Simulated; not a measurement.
System: LaBiS₂O, space group P4/nmm (No. 129).

The given structure:
```yaml
crystal:
  lattice:
    - [4.03106, 0.00000, 0.00000]
    - [0.00000, 4.03106, 0.00000]
    - [0.00000, 0.00000, 13.97434]
  atoms:
    - { symbol: La, position: [0.50000, 0.00000, 0.58954] }
    - { symbol: La, position: [0.00000, 0.50000, 0.41046] }
    - { symbol: Bi, position: [0.00000, 0.50000, 0.86969] }
    - { symbol: Bi, position: [0.50000, 0.00000, 0.13031] }
    - { symbol: S, position: [0.50000, 0.00000, 0.89025] }
    - { symbol: S, position: [0.00000, 0.50000, 0.10975] }
    - { symbol: S, position: [0.00000, 0.50000, 0.69162] }
    - { symbol: S, position: [0.50000, 0.00000, 0.30838] }
    - { symbol: O, position: [0.00000, 0.00000, 0.50000] }
    - { symbol: O, position: [0.50000, 0.50000, 0.50000] }
```

Method: Born effective charges by linear response at the zone centre, in units of the proton charge, Cartesian axes of the given cell; DFT, PBE, plane waves, PAW. Level: PBE, no spin polarisation.

periodic directions 3; potentials PAW; wave cutoff 420 eV; k mesh 6×6×2.

What does the calculation give for the mean Born effective charge of each atom? The cases: La 1; La 2; Bi 1; Bi 2; S 1; S 2; S 3; S 4; O 1; O 2.

Bi 1 and Bi 2 share the largest size, 5.66 e, and the charges add up to 0.00 e. S 1 and S 2 are equally anisotropic; for S 1: its diagonal components run from −6.69 to −1.56 e.

```csv
atom,mean Born effective charge (e),Born charge xx (e),Born charge zz (e)
La 1,4.5,4.381,4.838
La 2,4.5,4.381,4.838
Bi 1,5.7,6.721,3.551
Bi 2,5.7,6.721,3.551
S 1,-5.0,-6.691,-1.557
S 2,-5.0,-6.691,-1.557
S 3,-2.0,-1.433,-3.150
S 4,-2.0,-1.433,-3.150
O 1,-3.2,-2.978,-3.682
O 2,-3.2,-2.978,-3.682
```

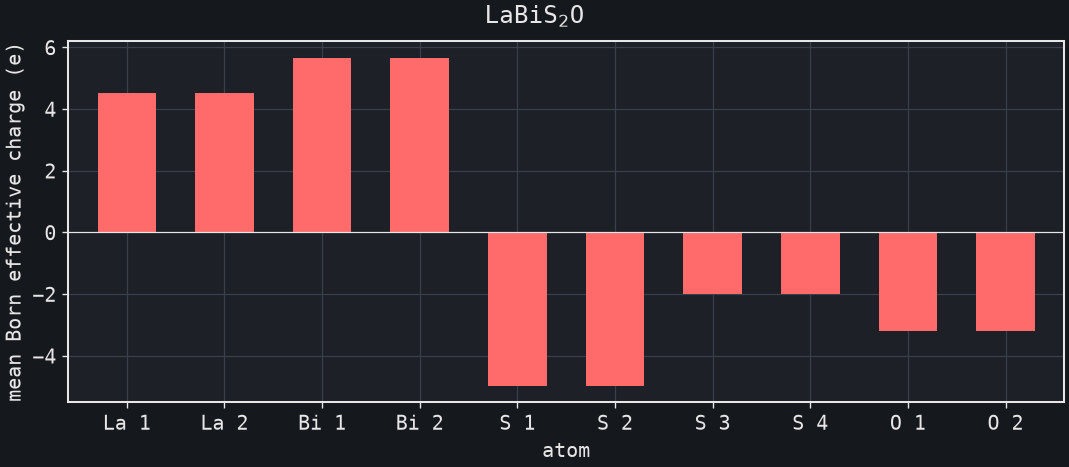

The run behind this (10 atoms in its input) took 2.3 min of wall time on 4 threads of Arm Neoverse V2, with a peak memory of 2.2 GiB. Launch command: `dft run input.yaml --threads 4 --pin off --max-ram 7372MiB --backend cpu --events-out ev --progress --plain --runs-dir out`. The host was shared, and the program was a development build.
